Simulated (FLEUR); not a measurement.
# A series of single points on Al

System: Al (1 atom in the cell).
Method: Kohn-Sham DFT of a periodic cell, Wigner, all-electron, no spin polarisation (FLEUR MaX-R8.1 (later development tree)).

The 5 runs differ only in the geometry, by an even scaling of the cell at fixed fractional positions. The structure derives from an entry of the Crystallography Open Database.

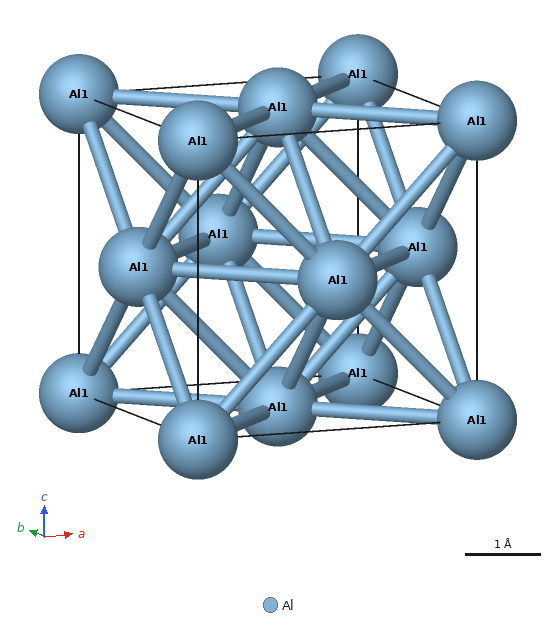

Figure 1. The structure of run 3 (ball-and-stick view of the cell 4 times as large as that of the calculation, set on its symmetry axes, seen slightly off an axis; atoms are numbered from 1 in the order of the input).

### Input of run 3
```
<?xml version="1.0" encoding="UTF-8" standalone="no"?>
<fleurInput fleurInputVersion="0.39">
   <comment>
      Al                                                                                                  
   </comment>
   <calculationSetup>
      <cutoffs Kmax="4.1" Gmax="12.7" GmaxXC="12.7" numbands="0"/>
      <scfLoop itmax="60" minDistance="0.00001" maxIterBroyd="15" imix="Anderson" alpha="0.05" precondParam="0.0" spinf="2.0" sdNocoIR="T"/>
      <coreElectrons ctail="T" frcor="F" kcrel="0" coretail_lmax="0"/>
      <xcFunctional name="wign" relativisticCorrections="F"/>
      <magnetism jspins="1"/>
      <soc l_soc="F" theta="0.0" phi="0.0" spav="F"/>
      <expertModes spex="0" secvar="F"/>
      <geometryOptimization l_f="F" forcealpha="1.0" forcemix="BFGS" epsdisp="0.00001" epsforce="0.00001"/>
      <ldaU l_linMix="F" mixParam="0.05" spinf="1.0"/>
   </calculationSetup>
   <cell>
      <bzIntegration valenceElectrons="11.0" mode="hist" fermiSmearingEnergy="0.00183747">
         <kPointListSelection listName="default-1"/>
         <!-- k-points included here -->
         <xi:include xmlns:xi="http://www.w3.org/2001/XInclude" href="kpts.xml"> </xi:include>
      </bzIntegration>
      <!-- symmetry operations included here -->
      <xi:include xmlns:xi="http://www.w3.org/2001/XInclude" href="sym.xml"> </xi:include>
      <bulkLattice scale="1.0000000000">
         <bravaisMatrix>
            <row-1>    0.0000000000000000     3.8263269057207032     3.8263269057207032</row-1>
            <row-2>    3.8263269057207032     0.0000000000000000     3.8263269057207032</row-2>
            <row-3>    3.8263269057207032     3.8263269057207032     0.0000000000000000</row-3>
         </bravaisMatrix>
      </bulkLattice>
   </cell>
   <atomSpecies>
      <species name="Aluminum (Al)" element="Al" atomicNumber="13">
         <mtSphere radius="2.45" gridPoints="829" logIncrement="0.014"/>
         <atomicCutoffs lmax="10" lnonsphr="8"/>
         <electronConfig flipSpins="F">
            <coreConfig>(1s1/2)</coreConfig>
            <valenceConfig>(2s1/2) (2p1/2) (2p3/2) (3s1/2) (3p1/2) (3p3/2)</valenceConfig>
            <stateOccupation state="(3p1/2)" spinUp="0.166667" spinDown="0.166667"/>
            <stateOccupation state="(3p3/2)" spinUp="0.333333" spinDown="0.333333"/>
         </electronConfig>
         <energyParameters s="3" p="3" d="3" f="4"/>
         <lo type="SCLO" l="0" n="2" eDeriv="0"/>
         <lo type="SCLO" l="1" n="2" eDeriv="0"/>
         <lo type="SCLO" l="2" n="3" eDeriv="2"/>
         <lo type="SCLO" l="3" n="4" eDeriv="2"/>
      </species>
   </atomSpecies>
   <atomGroups>
      <atomGroup species="Aluminum (Al)">
         <relPos label="                   1">.0000000000 .0000000000 .0000000000</relPos>
         <force calculate="T" relaxXYZ="TTT"/>
      </atomGroup>
   </atomGroups>
   <output dos="F" band="F" slice="F">
      <checks vchk="F" cdinf="F"/>
      <bandDOS minEnergy="-.5*Htr" maxEnergy="0.5*Htr" sigma="0.015" storeEVData="T"/>
      <vacuumDOS vacdos="F" integ="F" star="F" nstars="0" locx1="0.0" locy1="0.0" locx2="0.0" locy2="0.0" nstm="0" tworkf="0.0"/>
      <unfoldingBand unfoldBand="F" supercellX="1" supercellY="1" supercellZ="1"/>
      <plotting iplot="0" polar="F">
         <plot TwoD="T" vec1="  1.0  0.0  0.0" vec2="  0.0  1.0  0.0" vec3="  0.0  0.0  1.0" zero="  0.0  0.0  0.0" file="plot"/>
      </plotting>
      <chargeDensitySlicing numkpt="0" minEigenval="0.0" maxEigenval="0.0" nnne="0" pallst="F"/>
      <specialOutput eonly="F"/>
      <moessbauerParams electricFieldGradient="T" isomerShift="T" coreHyperfine="T" valenceHyperfine="T"/>
      <magneticCircularDichroism mcd="F" energyLo="-10.0" energyUp="0.0"/>
   </output>
  <!-- We include the file relax.xml here to enable relaxations (see documentation) -->
  <xi:include xmlns:xi="http://www.w3.org/2001/XInclude" href="relax.xml"> <xi:fallback/> </xi:include>
</fleurInput>
```

Command:
```bash
inpgen -f crystal.txt -profile fastHighL; fleur_MPI
```

Run 4 has the same physical settings and fractional positions; its lattice vectors (Å) are:
```
   0.000000    2.051450    2.051450
   2.051450    0.000000    2.051450
   2.051450    2.051450    0.000000
```

### Results, with one run withheld

| run | volume per atom (Å³) | free energy per atom, from the lowest run given (meV) |
| --- | --- | --- |
| 1 | 15.607 | 13.13 |
| 2 | 15.939 | 5.07 |
| 3 | 16.603 | 0.00 |
| 4 | 17.267 | ? |
| 5 | 17.599 | 14.67 |

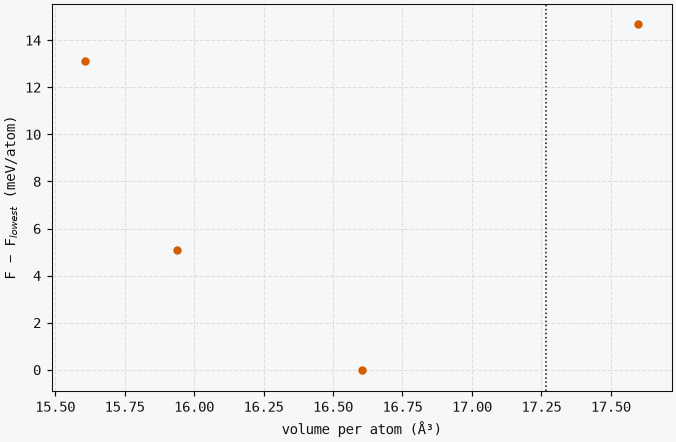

Figure 2. Free energy per atom of the runs given; the dotted line marks run 4.

Fit the runs given and predict run 4.

A quadratic polynomial in V^(−2/3) (the Birch–Murnaghan form), fitted to the 4 runs given, misses them by at most 0.03 meV per atom. With x = V^(−2/3) − 0.15487 Å⁻², it reads F = 0.096835 + 542.74 x + 3.6841e+05 x² (meV per atom). At run 4 it gives 7.18 meV per atom, and the run itself gives 7.24. The fit has its minimum at 16.526 Å³ per atom, where V d²F/dV² gives 75.4 GPa: the bulk modulus at this level, since symmetry fixes the shape and the positions.

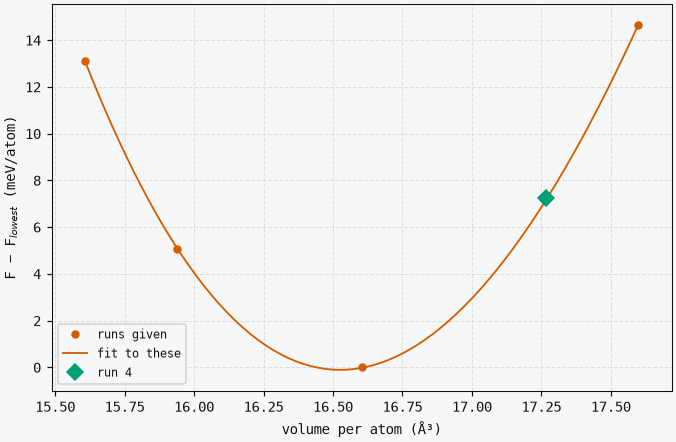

Figure 3. The fit and the withheld run.

### Output (run 4)
```
Welcome to FLEUR        (www.flapw.de)
      MaX-Release 8.1          (www.max-centre.eu)

 ========== k-point set info ==========
 Selected k-point list: default-1
 k-point list type: mesh
 11 x 11 x 11
 Number of k points: 56

 ------------Calculation Setup---------------------------
 Number of MPI-tasks      :            1
 Number of PE/node        :            1
 Number of OMP-threads    :            1
 Most efficient MPI parallelization for:
           1           2           4           7           8          14          28          56
 Additional eigenvalue parallelization possible
 Number of basis functions:          172
 Approximate size of matrices (H+S) per k-point:         0.000 GB
 --------------------------------------------------------

 Iteration:     1   Distance:       3.66023085 me/bohr^3

 Iteration:     2   Distance:       3.45182573 me/bohr^3

 Iteration:     3   Distance:       1.06209509 me/bohr^3

 Iteration:     4   Distance:       0.09104188 me/bohr^3

 Iteration:     5   Distance:       0.07865334 me/bohr^3

 Iteration:     6   Distance:       0.00339567 me/bohr^3

 Iteration:     7   Distance:       0.00555485 me/bohr^3

 Iteration:     8   Distance:       0.00018497 me/bohr^3

 Iteration:     9   Distance:       0.00004172 me/bohr^3

 Iteration:    10   Distance:       0.00000395 me/bohr^3

 ********************************************************************
 Run finished successfully
 Stop message:
   all done
 ********************************************************************
```

Cost: 5 timed runs behind this (Wigner equation of state) took 5.1 to 5.7 s of wall time each (median 5.4 s), on one thread of Arm Neoverse V1. The hosts were shared with other jobs.
